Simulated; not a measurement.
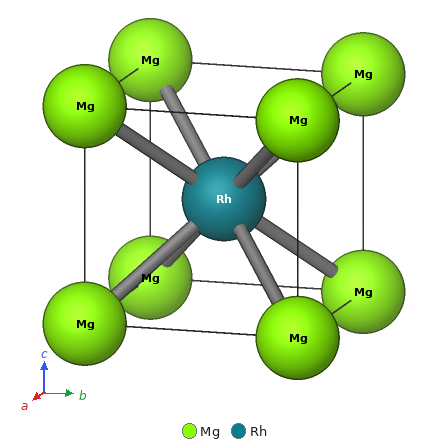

System: MgRh, space group Pm-3m (No. 221). The picture shows the cell.

The given structure:
```yaml
crystal:
  lattice:
    - [3.09920, 0.00000, 0.00000]
    - [0.00000, 3.09920, 0.00000]
    - [0.00000, 0.00000, 3.09920]
  atoms:
    - { symbol: Mg, position: [0.00000, 0.00000, 0.00000] }
    - { symbol: Rh, position: [0.50000, 0.50000, 0.50000] }
```

Method: homogeneous strain of a crystal along one Voigt pattern with engineering shear, fractional coordinates fixed, by plane-wave density functional theory with PAW datasets, free energies less that of the undisturbed cell, pressure positive in compression; scalar-relativistic. Level: PBEsol, no spin polarisation.

- wave cutoff: 420 eV
- k mesh: 16×16×16
- occupations: Gaussian
- smearing width: 0.15 eV
- k shift: (0, 0, 0) (mesh steps)
- start: as given
- strain pattern: (0, 0, 0, 0, 1, 0) (xx yy zz yz xz xy with engineering shear)

The points at strain −0.1125, −0.0375, 0.075 and 0.15 follow from computed ones by symmetry.

What does the calculation give for the energy change, tensile stress summed over the strain pattern and pressure against strain? The strain takes the values −0.1500, −0.1125, −0.0750, −0.0375, 0.0000, 0.0187, 0.0375, 0.0562, 0.0750, 0.0937, 0.1125, 0.1312, 0.1500.

The energy rises on both sides of the starting structure, which is therefore the lowest of these points. The energy change is 81.21 meV/atom at strain −0.1500 and 81.21 meV/atom at 0.1500; the lowest computed point is at strain 0.0000 (0.00 meV/atom). The tensile stress summed over the strain pattern rises from −11.8 GPa at strain −0.1500 to 11.8 GPa at 0.1500, and changes sign near 0.000. The pressure goes from 0.544 GPa at strain −0.1500 to 0.544 GPa at 0.1500, not monotonically, with a low of −1.926 GPa at 0.0000, and changes sign near −0.131 and 0.133. The slope of stress against strain at the start, which at zero pressure is the clamped-ion constant C55, is 78.1 GPa.

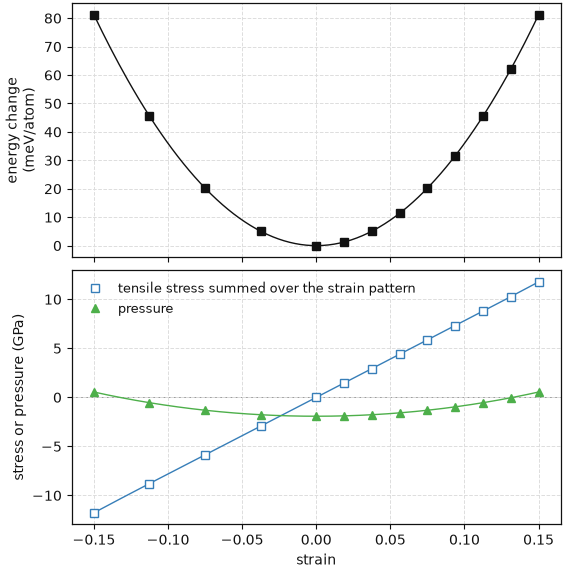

Limits of the calculation: reference crystal is not relaxed.

Time and hardware: 9 of the runs behind this (PBEsol single point; inputs of 2 atoms) needed 5.6 to 20 s of wall time each (median 15 s), on one thread of Arm Neoverse V1. Launch command: `dft run input.yaml --threads 1 --pin off --max-ram 2560MiB --backend cpu --events-out ev --progress --plain --runs-dir out`. The hosts were shared, so the times are rough. The program was a development build.
